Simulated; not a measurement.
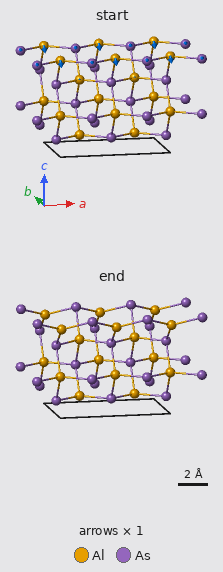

The structure of a slab of composition AlAs (cut from the F-43m phase) before (top) and after (bottom) a constrained relaxation, at one scale. The blue arrows give the displacements, at their true length.

The picture is a ball-and-stick view of the 2 × 1 repeat of the cell, outlined in the plane, without the vacuum, seen slightly off an axis.

Case: clean slab, lower half held. The slab is the (1 1 0) face of AlAs. 4 atoms are held fixed.

Level of theory: DFT PBEsol, scalar-relativistic, plane waves, PAW. (plane-wave cutoff 420 eV; k-point mesh 7 × 5 × 1; occupations gaussian; smearing width 0.05 eV; no spin polarisation; dipole correction; atoms relaxed in a fixed cell; force threshold 0.03 eV/Å; at most 70 steps)

Question: Summarise the run.

Answer: Over 4 geometry steps the energy falls by 0.631 eV per cell of the calculation. The largest force component left free by the constraints goes from 1.3 to 0.018 eV/Å. The largest move is that of an Al atom, 0.64 Å at 41° to the normal (−c side). By element the largest moves are Al 0.64 Å, As 0.27 Å. The cell stays as it was. Some distances before and after: Al–As 2.457 → 2.524 Å, Al–As 2.457 → 2.405 Å, Al–As 2.457 → 2.479 Å, Al–As 2.457 → 2.451 Å. Among the angles between lasting bonds that change: Al–As–Al 109.5° → 89.7°, Al–As–Al 109.5° → 93.3°, As–Al–As 109.5° → 123.7°.

Timing: a run of the PBEsol relaxation behind this (8 atoms in its input) needed 21 s of wall time on 4 threads of Intel Xeon 6975P-C (Granite Rapids), with a peak memory of 0.99 GiB. Command: `dft run input.yaml --threads 4 --pin off --max-ram 10240MiB --backend cpu --events-out ev --progress --plain --runs-dir out`. The host was shared with other jobs. The program was a development build.
